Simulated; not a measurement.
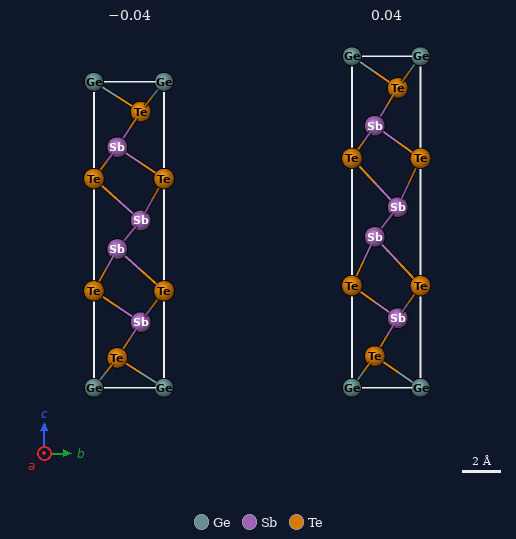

A crystal of GeSb$_{4}$Te$_{4}$ (set up in P-3m1), under uniaxial strain along c (a, b and atoms relaxed), with energies (extrapolated to zero smearing) counted from the relaxed crystal, which is the row at zero. The picture shows the first and the last member. A ball-and-stick model of the cell of the calculation, seen along the a axis.

Computed with an electronic-structure code: DFT PBEsol, scalar-relativistic, plane waves, PAW. Set-up: plane-wave cutoff 420 eV; k-point mesh 12 × 12 × 2; occupations gaussian; smearing width 0.1 eV; no spin polarisation; force threshold 0.008 eV/Å.

| strain | energy (meV/atom) | a (Å) | c (Å) |
| --- | --- | --- | --- |
| −0.04 | 6.65 | 4.319 | 16.326 |
| −0.02 | 1.53 | 4.291 | 16.667 |
| 0.0 | 0.00 | 4.267 | 17.007 |
| 0.02 | ? | ? | ? |
| 0.04 | 5.30 | 4.224 | 17.687 |

### Fill in the missing row.

A parabola through three neighbouring rows (−0.02, 0.0, 0.04) gives, with Lagrange weights, (−0.3333)(1.53) + (1.0000)(0.00) + (0.3333)(5.30) = 1.26 meV/atom. The calculation gives 1.50 meV/atom (a = 4.245 Å, c = 17.347 Å). The estimate is 0.24 meV/atom too low. From the first member to the last: Sb–Te 3.348 → 3.571 Å, Sb–Te 3.140 → 3.166 Å, Sb–Sb 2.923 → 2.907 Å.

The whole series:

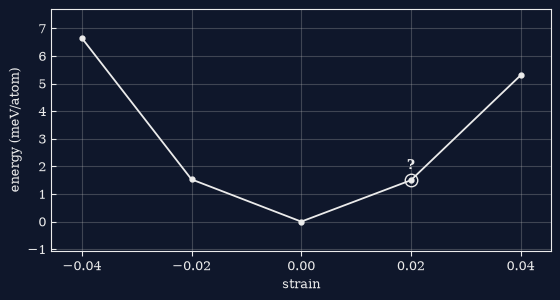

Whether another phase lies lower wasn't checked.

Wall-clock times with 9 atoms in the input, where recorded: PBEsol single point, 41 s; PBEsol cell relaxation, 8.9 min. They ran on 2 threads of Arm Neoverse N1. Launch command: `dft run input.yaml --threads 2 --pin off --max-ram 5120MiB --backend cpu --events-out ev --progress --plain --runs-dir out`. The times give a sense of scale, and aren't a controlled comparison. The hosts were shared, and the program was a development build.
